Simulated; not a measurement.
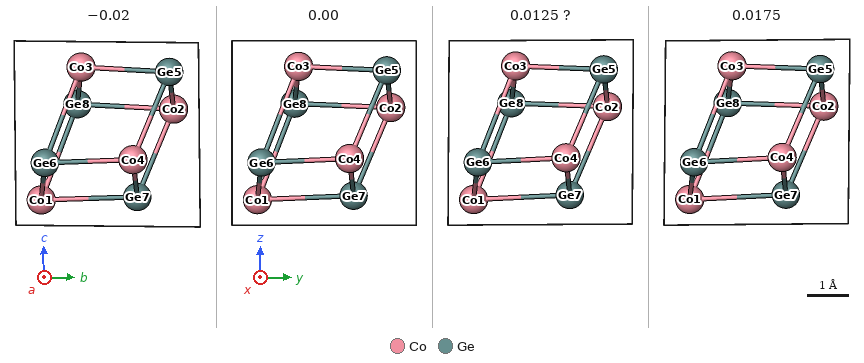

Energy scan for a crystal of CoGe (P2_13), in which the cell is strained in shear in the yz plane, with the atoms kept at their fractional coordinates. x, y and z are the Cartesian axes of the input. The picture is a ball-and-stick view of the cell of the calculation, seen along the a axis.

The calculation used an electronic-structure code, DFT PBEsol, scalar-relativistic, plane waves, PAW. Set-up: plane-wave cutoff 420 eV; k-point mesh 10 × 10 × 10; occupations gaussian; smearing width 0.15 eV; no spin polarisation. Energies (free energies at the smearing named) are counted from the relaxed crystal.

```csv
engineering shear strain,energy change (meV/atom)
−0.0200,1.58
−0.0100,0.39
0.0000,0.00
0.0050,0.10
0.0125,?
0.0150,0.88
0.0175,1.21
```

Question: Estimate the missing energy from the other rows, and compare with the calculation.

Answer: A straight line between the two neighbours gives 0.69 meV/atom. A cubic through the four nearest rows (0.0000, 0.0050, 0.0150, 0.0175) gives, with Lagrange weights, (−0.0714)(0.00) + (0.2500)(0.10) + (1.2500)(0.88) + (−0.4286)(1.21) = 0.61 meV/atom. The calculation gives 0.61 meV/atom, so the cubic is right to the digits shown and the straight line 0.08 meV/atom too high, as the curve bends upwards here.

The whole profile:

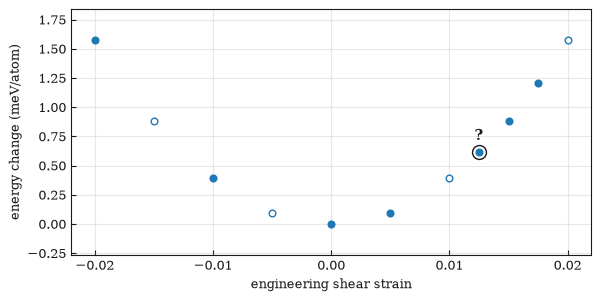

Limits of the set-up: an element that often carries a moment was run without spin polarisation.

Timing: 7 of the runs behind this (PBEsol single point; inputs of 8 atoms) took 29 to 65 s of wall time each (median 46 s), on 2 threads of Arm Neoverse V1 or Intel Xeon 6975P-C (Granite Rapids). Launch command: `dft run input.yaml --threads 2 --pin off --max-ram 5120MiB --backend cpu --events-out ev --progress --plain --runs-dir out`. The hosts were shared with other jobs. The program was a development build.
